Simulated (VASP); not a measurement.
System: Al2O3, space group R3m, 5 atoms in the primitive cell; a = 3.002 Å, c = 17.300 Å (hexagonal axes). Starting point: LDA, VASP PAW LDA potentials, release 64 (Al_GW, O_GW), no spin polarisation, no spin-orbit coupling, 6×6×6 k mesh, 500 eV cutoff, Gaussian smearing of 0.01 eV (VASP 6.6.1). Many-body step: G0W0 with GW iterations 1, cutoff of the response function 200 eV, frequency points 50 and empty bands 289.

In LDA the smallest gap over these k points is 4.22 eV, with direct gaps of 4.22 eV at Γ, 6.77 eV at Z and 7.62 eV at L.

### What does G0W0 give?

Over the k points that were corrected, the smallest gap goes from 4.22 eV in LDA (direct at Γ) to 6.76 eV in G0W0 (direct at Γ), a change of +2.54 eV (+60 %). Counted from the valence top, the lowest empty level moves by +2.54 eV at Γ, +2.65 eV at Z and +2.77 eV at L; over the 32 points that were corrected the shifts run from +2.54 to +2.92 eV: a spread of 0.38 eV on a mean of 2.75 eV, so one scissor shift describes this level only roughly. The top filled level also moves against the valence top, by −0.17 eV at (−0.33, −0.33, 0.17). The quasiparticle weight (renormalisation factor) lies between 0.79 and 0.84 for the top filled and first empty levels.

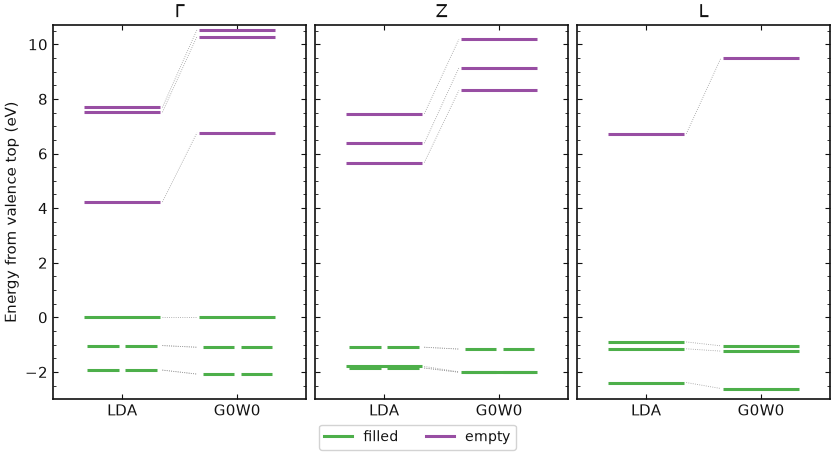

Levels at Γ, Z and L in LDA and in G0W0, each set counted from its own valence top. Degenerate partners of corrected states are drawn at the same energy. In reduced coordinates of the cell that was run, Z is (0.5, 0.5, 0.5) and L is (0.5, 0, 0).

```
k point  LDA direct gap (eV)  G0W0 direct gap (eV)
      Γ                 4.22                  6.76
      Z                 6.77                  9.48
      L                 7.62                 10.54
```

Bands, screening cutoff and mesh are small and nothing is extrapolated, so the quasiparticle values aren't converged. The usual form of Al2O3 is corundum.

Cost: the VASP run behind this (5 atoms in its input) took 52 min of wall time on 4 MPI ranks of Intel Xeon Platinum 8488C (Sapphire Rapids). The command was `mpirun -np 4 vasp_std > vasp.out`. The host was shared with other jobs.
